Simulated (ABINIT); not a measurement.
**Ag: optical-spectrum calculation (part 2 of 2)**

Ag (Im-3m, 1 atom in the cell); Kohn-Sham DFT of a periodic cell, PBEsol, PseudoDojo NC SR PBEsol v0.4.1 standard, no spin polarisation (ABINIT 10.8.3); cutoff 1006.82 eV, 14×14×14 k-mesh, fermi-dirac of 0.1 eV. The structure derives from a Materials Project entry.

Geometry of the input (Å; fractional positions):
```
-1.6557  1.6557  1.6557
1.6557  -1.6557  1.6557
1.6557  1.6557  -1.6557
Ag 0.0000  0.0000  0.0000
```

## Log, continued
```
--- !ResultsGS
iteration_state: {dtset: 1, }
comment   : Summary of ground state results
lattice_vectors:
- [ -3.1287326,   3.1287326,   3.1287326, ]
- [  3.1287326,  -3.1287326,   3.1287326, ]
- [  3.1287326,   3.1287326,  -3.1287326, ]
lattice_lengths: [   5.41912,    5.41912,    5.41912, ]
lattice_angles: [109.471, 109.471, 109.471, ] # degrees, (23, 13, 12)
lattice_volume:   1.2250825E+02
convergence: {deltae:  0.000E+00, res2:  1.125E-15, residm:  1.582E-05, diffor: null, }
etotal    :  -1.54895289E+02
entropy   :   0.00000000E+00
fermie    :   3.58256024E-01
cartesian_stress_tensor: # hartree/bohr^3
- [  3.11088517E-04,   0.00000000E+00,   0.00000000E+00, ]
- [  0.00000000E+00,   3.11088517E-04,   0.00000000E+00, ]
- [  0.00000000E+00,   0.00000000E+00,   3.11088517E-04, ]
pressure_GPa:  -9.1525E+00
xred      :
- [  0.0000E+00,   0.0000E+00,   0.0000E+00, Ag]
cartesian_forces: # hartree/bohr
- [ -0.00000000E+00,  -0.00000000E+00,  -0.00000000E+00, ]
force_length_stats: {min:   0.00000000E+00, max:   0.00000000E+00, mean:   0.00000000E+00, }
...

 Integrated electronic density in atomic spheres:
 ------------------------------------------------
 Atom  Sphere_radius  Integrated_density
    1        2.00000         16.30950637
================================================================================

 ----iterations are completed or convergence reached----

 Mean square residual over all n,k,spin=   88.994E-10; max=  15.823E-06
 reduced coordinates (array xred) for    1 atoms
       0.000000000000      0.000000000000      0.000000000000
 rms dE/dt=  0.0000E+00; max dE/dt=  0.0000E+00; dE/dt below (all hartree)
    1       0.000000000000      0.000000000000      0.000000000000

 cartesian coordinates (angstrom) at end:
    1      0.00000000000000     0.00000000000000     0.00000000000000

 cartesian forces (hartree/bohr) at end:
    1     -0.00000000000000    -0.00000000000000    -0.00000000000000
 frms,max,avg= 0.0000000E+00 0.0000000E+00   0.000E+00  0.000E+00  0.000E+00 h/b

 cartesian forces (eV/Angstrom) at end:
    1     -0.00000000000000    -0.00000000000000    -0.00000000000000
 frms,max,avg= 0.0000000E+00 0.0000000E+00   0.000E+00  0.000E+00  0.000E+00 e/A
 length scales=  1.889726125908  1.889726125908  1.889726125908 bohr
              =  1.000000000000  1.000000000000  1.000000000000 angstroms
 Fermi (or HOMO) energy (hartree) =   0.35826   Average Vxc (hartree)=  -0.46062
 Eigenvalues (hartree) for nkpt= 168  k points:
 kpt#   1, nband= 14, wtk=  0.00146, kpt= -0.0179 -0.0179  0.0536 (reduced coord)
  -3.01370   -1.66979   -1.66969   -1.66969    0.08795    0.18620    0.18620    0.18796
   0.23118    0.23118    1.00889    1.00889    1.01507    1.17786
      occupation numbers for kpt#   1
   2.00000    2.00000    2.00000    2.00000    2.00000    2.00000    2.00000    2.00000
   2.00000    2.00000    0.00000    0.00000    0.00000    0.00000
 prteigrs : prtvol=0 or 1, do not print more k-points.

--- !EnergyTerms
iteration_state     : {dtset: 1, }
comment             : Components of total free energy in Hartree
kinetic             :  5.28665793184902E+01
hartree             :  3.67480081125015E+01
xc                  : -2.29870898340892E+01
Ewald energy        : -1.04975675069167E+02
psp_core            :  4.28763295724865E+00
local_psp           : -1.18774755392188E+02
non_local_psp       : -2.05965765290517E+00
internal            : -1.54894957560109E+02
'-kT*entropy'       : -3.31497256576169E-04
total_energy        : -1.54895289057366E+02
total_energy_eV     : -4.21491553822286E+03
band_energy         : -1.37869964936925E+01
...

 Cartesian components of stress tensor (hartree/bohr^3)
  sigma(1 1)=  3.11088517E-04  sigma(3 2)=  0.00000000E+00
  sigma(2 2)=  3.11088517E-04  sigma(3 1)=  0.00000000E+00
  sigma(3 3)=  3.11088517E-04  sigma(2 1)=  0.00000000E+00

-Cartesian components of stress tensor (GPa)         [Pressure= -9.1525E+00 GPa]
- sigma(1 1)=  9.15254015E+00  sigma(3 2)=  0.00000000E+00
- sigma(2 2)=  9.15254015E+00  sigma(3 1)=  0.00000000E+00
- sigma(3 3)=  9.15254015E+00  sigma(2 1)=  0.00000000E+00

================================================================================
== DATASET  2 ==================================================================

--- !DatasetInfo
iteration_state: {dtset: 2, }
dimensions: {natom: 1, nkpt: 168, mband: 20, nsppol: 1, nspinor: 1, nspden: 1, mpw: 1335, }
cutoff_energies: {ecut:  37.0, pawecutdg:  -1.0, }
electrons: {nelect:   1.90000000E+01, charge:   0.00000000E+00, occopt:   3.00000000E+00, tsmear:   3.67493000E-03, }
meta: {optdriver: 0, ionmov: 0, optcell: 0, iscf: -3, paral_kgb: 0, }
...

 mkfilename : getden/=0, take file _DEN from output of DATASET   1.

 Real(R)+Recip(G) space primitive vectors, cartesian coordinates (Bohr,Bohr^-1):
 R(1)= -3.1287326  3.1287326  3.1287326  G(1)=  0.0000000  0.1598091  0.1598091
 R(2)=  3.1287326 -3.1287326  3.1287326  G(2)=  0.1598091  0.0000000  0.1598091
 R(3)=  3.1287326  3.1287326 -3.1287326  G(3)=  0.1598091  0.1598091  0.0000000
 Unit cell volume ucvol=  1.2250825E+02 bohr^3
 Angles (23,13,12)=  1.09471221E+02  1.09471221E+02  1.09471221E+02 degrees

 getcut: wavevector=  0.0000  0.0000  0.0000  ngfft=  30  30  30
         ecut(hartree)=     37.000   => boxcut(ratio)=   2.02174
--------------------------------------------------------------------------------

================================================================================

--- !BeginCycle
iteration_state: {dtset: 2, }
solver: {iscf: -3, nstep: 120, nline: 4, wfoptalg: 0, }
tolerances: {tolwfr: 1.00E-12, }
...

     iter   Etot(hartree)      deltaE(h)  residm     vres2
 Non-SCF case, kpt    1 ( -0.01786 -0.01786  0.05357), residuals and eigenvalues=
  1.81E-13  4.28E-13  4.30E-13  1.79E-13  9.66E-14  1.59E-13  2.63E-13  6.44E-13
  7.76E-13  7.48E-13  8.80E-13  6.08E-14  8.49E-13  5.49E-13  3.25E-13  8.36E-13
  9.39E-13  5.24E-13  4.09E-13  1.08E-05
 -3.0137E+00 -1.6698E+00 -1.6697E+00 -1.6697E+00  8.7946E-02  1.8620E-01
  1.8620E-01  1.8796E-01  2.3118E-01  2.3118E-01  1.0089E+00  1.0089E+00
  1.0151E+00  1.1775E+00  1.1779E+00  1.1779E+00  1.2510E+00  1.2510E+00
  1.3372E+00  1.3372E+00
 prteigrs : prtvol=0 or 1, do not print more k-points.

--- !ResultsGS
iteration_state: {dtset: 2, }
comment   : Summary of ground state results
lattice_vectors:
- [ -3.1287326,   3.1287326,   3.1287326, ]
- [  3.1287326,  -3.1287326,   3.1287326, ]
- [  3.1287326,   3.1287326,  -3.1287326, ]
lattice_lengths: [   5.41912,    5.41912,    5.41912, ]
lattice_angles: [109.471, 109.471, 109.471, ] # degrees, (23, 13, 12)
lattice_volume:   1.2250825E+02
convergence: {deltae:  0.000E+00, res2:  0.000E+00, residm:  9.998E-13, diffor:  0.000E+00, }
etotal    :  -1.54895289E+02
entropy   :   0.00000000E+00
fermie    :   3.58256025E-01
cartesian_stress_tensor: null
pressure_GPa: null
xred      :
- [  0.0000E+00,   0.0000E+00,   0.0000E+00, Ag]
cartesian_forces: null
force_length_stats: {min: null, max: null, mean: null, }
...

 Integrated electronic density in atomic spheres:
 ------------------------------------------------
 Atom  Sphere_radius  Integrated_density
    1        2.00000         16.30950636
================================================================================

 ----iterations are completed or convergence reached----

 Mean square residual over all n,k,spin=   35.241E-14; max=  99.975E-14
 reduced coordinates (array xred) for    1 atoms
       0.000000000000      0.000000000000      0.000000000000

 cartesian coordinates (angstrom) at end:
    1      0.00000000000000     0.00000000000000     0.00000000000000
 length scales=  1.889726125908  1.889726125908  1.889726125908 bohr
              =  1.000000000000  1.000000000000  1.000000000000 angstroms
 Eigenvalues (hartree) for nkpt= 168  k points:
 kpt#   1, nband= 20, wtk=  0.00146, kpt= -0.0179 -0.0179  0.0536 (reduced coord)
  -3.01370   -1.66979   -1.66969   -1.66969    0.08795    0.18620    0.18620    0.18796
   0.23118    0.23118    1.00889    1.00889    1.01507    1.17753    1.17786    1.17786
   1.25102    1.25102    1.33715    1.33718
      occupation numbers for kpt#   1
   2.00000    2.00000    2.00000    2.00000    2.00000    2.00000    2.00000    2.00000
   2.00000    2.00000    0.00000    0.00000    0.00000    0.00000    0.00000    0.00000
   0.00000    0.00000    0.00000    0.00000
 prteigrs : prtvol=0 or 1, do not print more k-points.

--- !EnergyTerms
iteration_state     : {dtset: 2, }
comment             : Components of total free energy in Hartree
kinetic             :  5.28665792205898E+01
hartree             :  3.67480081125015E+01
xc                  : -2.29870898340892E+01
Ewald energy        : -1.04975675069167E+02
psp_core            :  4.28763295724865E+00
local_psp           : -1.18774755392188E+02
non_local_psp       : -2.05965760124365E+00
internal            : -1.54894957606348E+02
'-kT*entropy'       : -3.31497256665618E-04
total_energy        : -1.54895289103605E+02
...

--- !EnergyTermsDC
iteration_state     : {dtset: 2, }
comment             : '"Double-counting" decomposition of free energy'
band_energy         : -1.37869964589863E+01
Ewald energy        : -1.04975675069167E+02
psp_core            :  4.28763295724865E+00
xc_dc               : -4.04199189892075E+01
internal            : -1.54894957560112E+02
'-kT*entropy'       : -3.31497256665618E-04
total_energy_dc     : -1.54895289057369E+02
...

================================================================================
== DATASET  3 ==================================================================

--- !DatasetInfo
iteration_state: {dtset: 3, }
dimensions: {natom: 1, nkpt: 168, mband: 16, nsppol: 1, nspinor: 1, nspden: 1, mpw: 1335, }
cutoff_energies: {ecut:  37.0, pawecutdg:  -1.0, }
electrons: {nelect:   1.90000000E+01, charge:   0.00000000E+00, occopt:   3.00000000E+00, tsmear:   3.67493000E-03, }
meta: {optdriver: 8, wfk_task: 7, }
...

 mkfilename : getwfk/=0, take file _WFK from output of DATASET   2.

--------------------------------------------------------------------------------

 Computation of velocity matrix elements (DDK)

 Parameters extracted from the Abinit header:
    ecut:     37.0
    nkpt:    5488
    mband:   20
    nsppol:  1
    nspinor: 1
    useylm:  0
    inclvkb: 2
    bmin: 1, bmax: 20
    Computing diagonal and off-diagonal matrix elements
    Between band index bmin: 1, bmax: 20

== END DATASET(S) ==============================================================
================================================================================

 -outvars: echo values of variables after computation  --------
            acell      1.8897261259E+00  1.8897261259E+00  1.8897261259E+00 Bohr
           etotal1    -1.5489528906E+02
           etotal2    -1.5489528906E+02
           etotal3     0.0000000000E+00
            fcart1    -0.0000000000E+00 -0.0000000000E+00 -0.0000000000E+00
            fcart3     0.0000000000E+00  0.0000000000E+00  0.0000000000E+00
            rprim     -1.6556540000E+00  1.6556540000E+00  1.6556540000E+00
                       1.6556540000E+00 -1.6556540000E+00  1.6556540000E+00
                       1.6556540000E+00  1.6556540000E+00 -1.6556540000E+00
           strten1     3.1108851674E-04  3.1108851674E-04  3.1108851674E-04
                       0.0000000000E+00  0.0000000000E+00  0.0000000000E+00
           strten3     0.0000000000E+00  0.0000000000E+00  0.0000000000E+00
                       0.0000000000E+00  0.0000000000E+00  0.0000000000E+00
 Calculation completed.
```

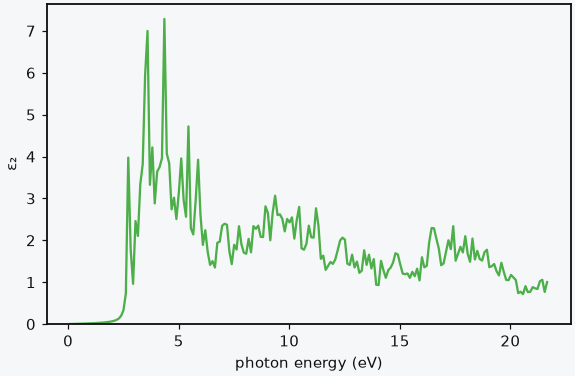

Fig. 1: Imaginary part of the dielectric function (first component that the program prints). The highest peak, 7.3, lies at 4.35 eV.

## Key numbers

```json
{"quantity": "outcome", "value": "converged"}
{"quantity": "space group (tolerance 0.01 Å)", "value": "Im-3m (229)"}
{"quantity": "electrons treated", "value": "19"}
{"quantity": "free energy", "value": "−4214.9155 eV"}
{"quantity": "Fermi energy", "value": "9.749 eV"}
{"quantity": "pressure", "value": "−9.15 GPa"}
{"quantity": "largest force (length of the vector)", "value": "under 0.001 eV/Å"}
```

## Remarks

Points of doubt noted for this run: no intraband term. The cell is under a tension of 9.2 GPa at this level, so it is not at its volume of zero pressure.

Hardware: one thread of AMD EPYC 7R43 (Zen 3). The host was shared with other jobs.
